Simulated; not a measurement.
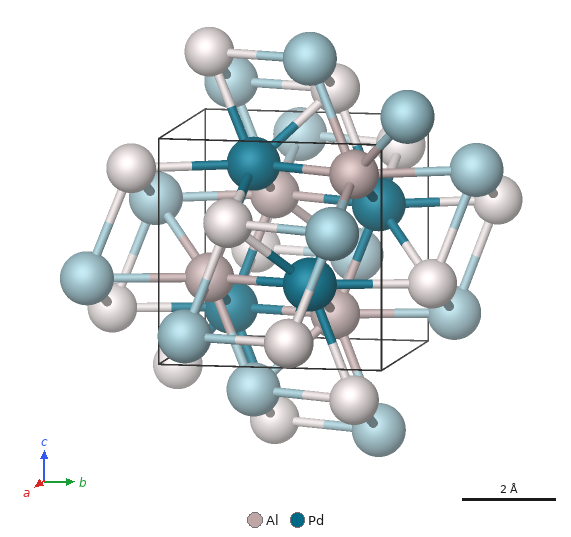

Shown here is a ball-and-stick view of the crystal, taken slightly off an axis. One conventional unit cell is framed, with atoms on its boundary repeated. Bonds that leave the box are completed with the atoms at their other ends, in fainter colours. Cell: a = 4.91 Å, b = 4.91 Å, c = 4.91 Å, α = 90.00°, β = 90.00°, γ = 90.00°.

Provenance: a structure listed in the Materials Project. Earlier steps of the study may have refined or changed the cell and positions. It went into a calculation with the program.

**Notes on the structure:**

The stoichiometry is AlPd. It is primitive cubic, space group P2_13 (No. 198). The cell comprises 4 formula units: 4 Al, 4 Pd. Each Al has seven Pd at about 2.6 to 2.7 Å. The Pd atoms are each bonded to seven Al at about 2.6 to 2.7 Å. Not all metal-metal contacts are counted. The bonds build a three-dimensional framework.

The numbers come from an electronic-structure code, DFT PBE, scalar-relativistic, plane waves, PAW, using a 420 eV plane-wave basis, an 8×8×8 grid in reciprocal space, Gaussian smearing of 0.1 eV, no spin polarisation.

**Does it come out as a metal, or with a gap?**

A metal: bands cross the Fermi level.

**Predict the Bader charges.**

Al +1.68 e; Pd -1.68 e.

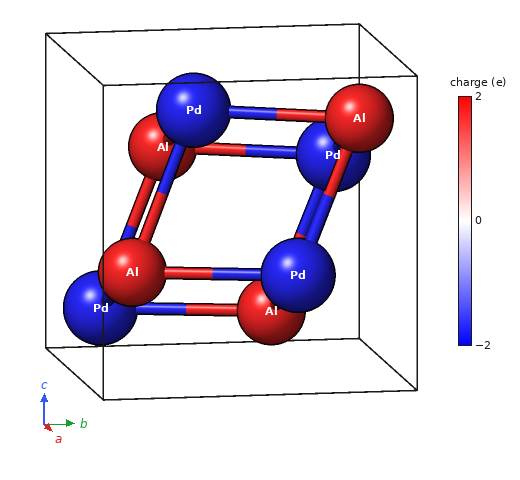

The atoms coloured by those charges. The run's cell of 8 atoms is drawn.

**Does this geometry sit at a stationary point of the energy?**

Yes. The largest force is 0.01 eV/Å. The pressure is 0.0 GPa, close to zero.

Cost: the PBE single point behind this (8 atoms in its input) took 1.8 min on one thread of Intel Xeon 6975P-C (Granite Rapids), with a peak memory of 0.72 GiB. The command was `dft run input.yaml --threads 1 --pin off --max-ram 2560MiB --backend cpu --events-out ev --progress --plain --runs-dir out`. The host was shared, and the program was a development build.
